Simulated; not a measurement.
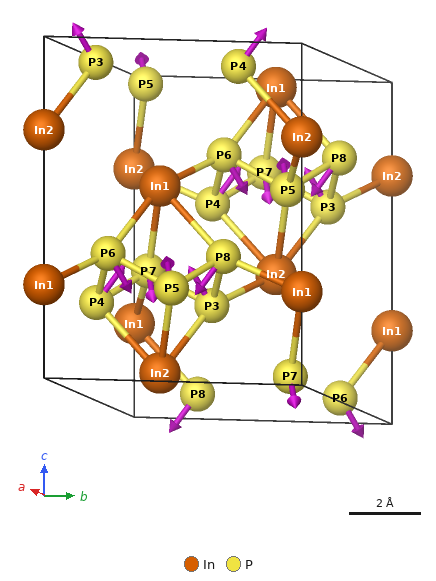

One vibrational mode of solid InP3 at the zone centre. Displacements are drawn as purple arrows; their common scale and sign are arbitrary. A ball-and-stick model of the conventional cell (3 times the calculation's cell), seen from a free direction. Lengths and directions refer to the drawn axes.

Method: DFT PBEsol, scalar-relativistic, plane waves, PAW.

The input:
```yaml
crystal:
  lattice:
    - [3.7164598275, 2.1456990818, 3.2769439568]
    - [-3.7164598275, 2.1456990818, 3.2769439568]
    - [0.0, -4.2913981636, 3.2769439569]
  atoms:
    - { symbol: In, position: [0.2735219522, 0.2735219522, 0.2735219522] }
    - { symbol: In, position: [0.7264780478, 0.7264780478, 0.7264780478] }
    - { symbol: P, position: [0.7947265568, 0.2414630346, 0.7947265568] }
    - { symbol: P, position: [0.7947265568, 0.7947265568, 0.2414630346] }
    - { symbol: P, position: [0.2414630346, 0.7947265568, 0.7947265568] }
    - { symbol: P, position: [0.2052734432, 0.7585369654, 0.2052734432] }
    - { symbol: P, position: [0.7585369654, 0.2052734432, 0.2052734432] }
    - { symbol: P, position: [0.2052734432, 0.2052734432, 0.7585369654] }
basis:
  ecutwfc: 420
kpoints:
  mp_grid: { grid: [6, 6, 6] }
hamiltonian:
  xc: pbesol
scf:
  occupations: { method: fermi_dirac, width: 0.15 }
output:
  eigenvalues: true
phonons:
  method: dfpt
  eigenvectors: true
  qmesh: [2, 2, 2]
  temperatures: { t_max: 1000, t_step: 100 }
  qpath:
    path:
      - [[0.0, 0.0, 0.0], [0.5, 0.5, 0.5], [0.54750298, 0.45249702, 0.5]]
      - [[0.5, -0.45249702, 0.45249702], [0.5, 0.0, 0.0], [0.0, 0.0, 0.0], [0.47624851, -0.47624851, 0.0]]
      - [[0.52375149, 0.0, 0.47624851], [0.5, 0.0, 0.5], [0.0, 0.0, 0.0]]
    npoints: 8
```

Command:
```bash
dft run input.yaml --threads 4 --pin off --max-ram 12288MiB --backend cpu --events-out ev --progress --plain --runs-dir out
```

The frequencies depend somewhat on the k-mesh and the smearing.

Describe the mode and give its frequency.

Answer. This is the A₁g mode at 409 cm⁻¹, the highest optical level, Raman-active by symmetry. The In atoms hardly move; atoms of one kind move against one another, with no net shift of their sublattice; it stretches the shortest P–P bonds (2.21 Å).

The PBEsol phonon run behind this needed 4.7 min of wall time on 4 threads of Intel Xeon Platinum 8375C (Ice Lake), with a peak memory of 1.9 GiB. The host was shared with other jobs. The program was a development build.
